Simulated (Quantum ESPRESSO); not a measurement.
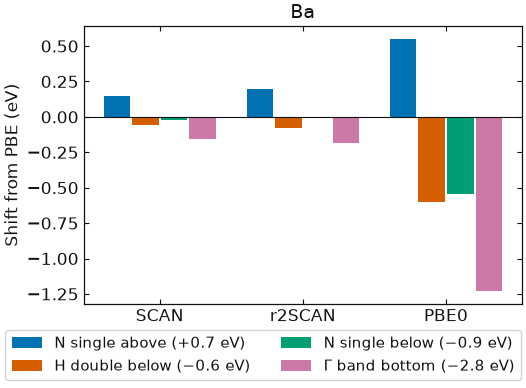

Levels near the Fermi level of bcc Ba, space group Im-3m, 1 atom in the primitive cell (cubic a = 5.013 Å), a metal, by four methods on one cell, as shifts from PBE. Each level is counted from the Fermi level of its run and named by k point, degeneracy (spin aside) and side; the legend gives its PBE energy; the band bottom is the lowest valence level above the core-like shells.

> Which method departs most from PBE, and how?

PBE0: it moves N single above by +0.55 eV, H double below by −0.60 eV, N single below by −0.55 eV and Γ band bottom by −1.23 eV. Exact exchange pushes filled levels down from the Fermi level and so widens the occupied bands. At these levels the other methods stay within 0.20 eV of PBE.

> How does the occupied bandwidth compare?

The Fermi level lies 2.77 eV (PBE), 2.92 eV (SCAN), 2.95 eV (r2SCAN) and 4.00 eV (PBE0) above the band bottom.

```csv
method,N single above (eV),H double below (eV),N single below (eV),Γ band bottom (eV)
PBE,0.67,−0.57,−0.91,−2.77
SCAN,0.82,−0.62,−0.93,−2.92
r2SCAN,0.87,−0.65,−0.92,−2.95
PBE0,1.22,−1.17,−1.46,−4.00
```

Settings. PBE: SG15 PBE 1.2, 6×6×6 k mesh, 599 eV cutoff, Fermi-Dirac smearing of 0.05 eV (Quantum ESPRESSO). SCAN: SG15 PBE 1.2, 6×6×6 k mesh, 599 eV cutoff, Fermi-Dirac smearing of 0.05 eV (Quantum ESPRESSO 7.5). r2SCAN: SG15 PBE 1.2, 6×6×6 k mesh, 599 eV cutoff, Fermi-Dirac smearing of 0.05 eV (Quantum ESPRESSO). PBE0: SG15 PBE 1.2, 6×6×6 k mesh, 599 eV cutoff, Fermi-Dirac smearing of 0.05 eV (Quantum ESPRESSO 7.5). No run carries moments or holds spin-orbit coupling.

The k mesh is coarse. Spin-orbit coupling is left out, which matters for Ba. SCAN, r2SCAN and PBE0: the potentials were made for another functional. PBE0: unscreened exact exchange wrongly thins out the states at the Fermi level of a metal. The Fermi levels are those of this mesh and smearing.

Wall times: PBE single point, 4.6 s on 2 MPI ranks; r2SCAN band structure, 4 min on one thread; SCAN band structure, 4 min on one thread; PBE0 single point, 7.3 min on 2 MPI ranks. They ran on Arm Neoverse V1. Launch command of the longest: `OMP_NUM_THREADS=1 mpirun -n 2 pw.x -nk 2 -in pw.in > pw.out`. The times give a sense of scale, and aren't a controlled comparison. The hosts were shared with other jobs, which can slow a run.
